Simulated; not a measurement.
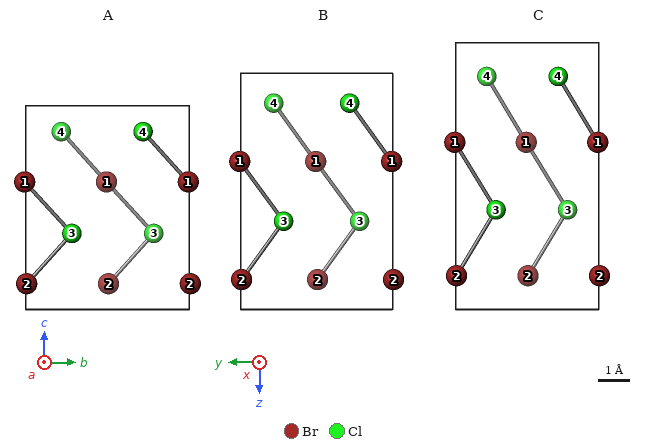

Solid BrCl (Cmc2_1): the ratio of the cell's length along z to its lengths across, counted as 1 for the reference, is changed at fixed volume (a c/a path), with the atoms kept at their fractional coordinates. x, y and z are the Cartesian axes of the input. A ball-and-stick model of the conventional cell (2 times the calculation's cell), seen along the a axis. Lengths and directions refer to the drawn axes.

Method: DFT PBEsol, scalar-relativistic, plane waves, PAW. Set-up: plane-wave cutoff 420 eV; k-point mesh 8 × 8 × 4; occupations gaussian; smearing width 0.05 eV; no spin polarisation. Energies (free energies at the smearing named) are counted from the cell as listed in its source, which wasn't relaxed.

Order these geometries by energy, lowest first.

Answer. Lowest first: B (the relative ratio 1.00, 0.0 meV/atom), A (the relative ratio 0.80, 83.2 meV/atom), C (the relative ratio 1.20, 136.5 meV/atom). Over the whole scan: the lowest computed point lies at the relative ratio 0.96 (−3.9 meV/atom). The end points stand at 83.2 meV/atom (0.80) and 136.5 meV/atom (1.20). The unrelaxed reference is under a pressure of −1.0 GPa. The distortion keeps the space group Cmc2_1. At the relative ratio 0.80 the cell of the drawing goes a 8.051 → 8.673 Å, b 5.030 → 5.419 Å, c 7.821 → 6.740 Å.

Run times: 8 of the runs behind this (PBEsol single point; inputs of 4 atoms) needed 4 to 4.8 s of wall time each (median 4.5 s), on one thread (processor not recorded). The program was a development build.
